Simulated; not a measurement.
## InSb: geometry relaxation (part 3 of 3)

Continued. System: InSb (2 atoms in the cell). Method: DFT PBE, scalar-relativistic, plane waves, PAW, spin-polarised; cutoff 420 eV, 1×1×23 k-mesh, Gaussian smearing of 0.05 eV, collinear spins. The structure derives from an entry of the Crystallography Open Database. It belongs to a series of runs on one base structure; here: strip chain of atoms.

Geometry of the input (Å; fractional positions):
```
11.3000  0.0000  0.0000
0.0000  9.3000  0.0000
0.0000  0.0000  2.7408
In 0.3970  0.5000  0.0000
Sb 0.6030  0.5000  0.5000
```

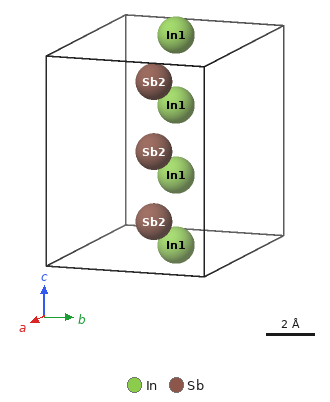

**Figure 1.** The geometry at step 6 of the log (spheres-only view of the 3 repeat of the cell, with the vacuum cut short, seen slightly off an axis; atoms are numbered from 1 in the order of the input).

## Summary

```json
{"quantity": "outcome", "value": "converged"}
{"quantity": "electrons treated", "value": "28"}
{"quantity": "free energy", "value": "−12081.0874 eV"}
{"quantity": "Fermi energy", "value": "−1.518 eV"}
{"quantity": "gap on the k-point mesh", "value": "none (metallic)"}
{"quantity": "net moment of the cell", "value": "0.00 μB"}
{"quantity": "integrated absolute moment", "value": "0.00 μB"}
{"quantity": "final volume", "value": "312.15 Å³"}
{"quantity": "largest force (length of the vector) at the end", "value": "0.004 eV/Å"}
{"quantity": "wall time", "value": "78 s (CPU time 2.6 min)"}
{"quantity": "peak memory", "value": "0.58 GiB"}
```

## Notes

Warnings of the run: starting moments were lost or changed; the exchange-correlation potential is rough where the density is thin.

Hardware used: 2 threads of Arm Neoverse V1. The host was shared, and the program was a development build.
